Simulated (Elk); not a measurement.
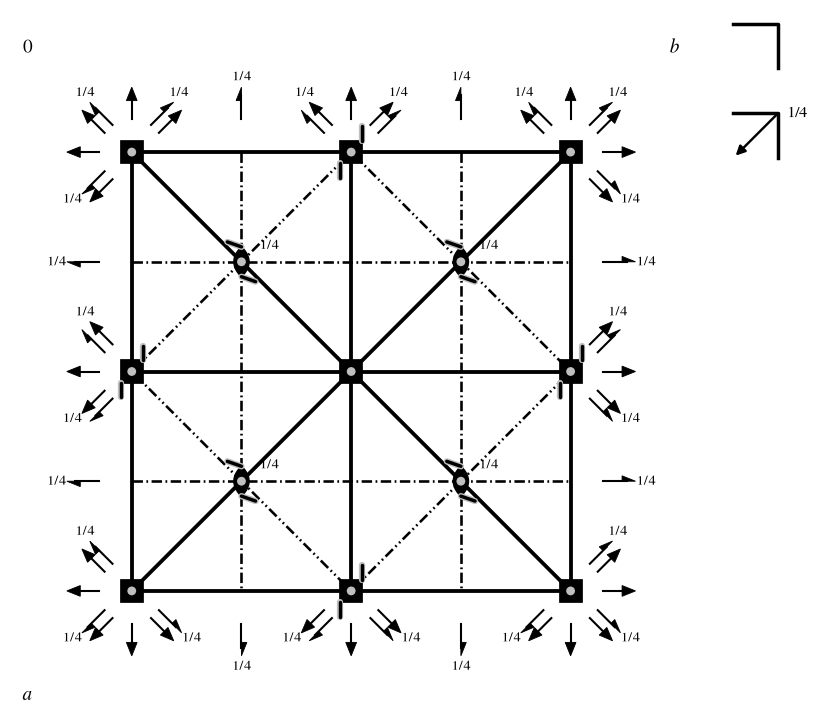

Symmetry elements of a space group, projected down c, computed from the operations of a computed or model structure of composition Sc.

Graphical symbols as in the International Tables (origin upper left, heights as fractions; handed screw axes are marked by their printed symbols).

Identify the space group.

Answer. I4/mmm, No. 139; body-centred tetragonal, point group 4/mmm, 32 general positions a cell.

List the elements shown.

Answer. 4₂ axes along c at (0, 1/2), (1/2, 0); 4 axes along c at (0, 0), (1/2, 1/2); 2₁ axes along c at (1/4, 1/4), (1/4, 3/4), (3/4, 1/4), (3/4, 3/4); inversion centres at (0, 0), (0, 1/2), (1/4, 1/4; c height 1/4), (1/4, 3/4; c height 1/4), (1/2, 0), (1/2, 1/2), (3/4, 1/4; c height 1/4), (3/4, 3/4; c height 1/4); mirror planes holding c and [1 1 0] or [−1 1 0]; e glide planes holding c and [1 1 0] or [−1 1 0]; mirror planes normal to a, at x = 0, 1/2; n glide planes normal to a, at x = 1/4, 3/4; mirror planes normal to b, at y = 0, 1/2; n glide planes normal to b, at y = 1/4, 3/4; a mirror plane normal to c at height 0; an n glide plane normal to c at height 1/4; 2 axes along [1 1 0] at heights 0, 1/4; 2 axes along [−1 1 0] at heights 0, 1/4; 2 axes along a at height 0; 2 axes along b at height 0; 2₁ axes along [1 1 0] at heights 0, 1/4; 2₁ axes along [−1 1 0] at heights 0, 1/4; 2₁ axes along a at height 1/4; 2₁ axes along b at height 1/4. Heights repeat every half period; positions are (a, b) fractions, modulo 1.

Write the general positions (in any order).

Answer. For each centring vector (0, 0, 0), (1/2, 1/2, 1/2):
x, y, z
−x, −y, −z
−y, x, z
y, −x, −z
−x, −y, z
x, y, −z
y, −x, z
−y, x, −z
x, −y, −z
−x, y, z
−y, −x, −z
y, x, z
−x, y, −z
x, −y, z
y, x, −z
−y, −x, z

Timing: the calculation behind this took 19 s of wall time on one thread (processor not recorded).
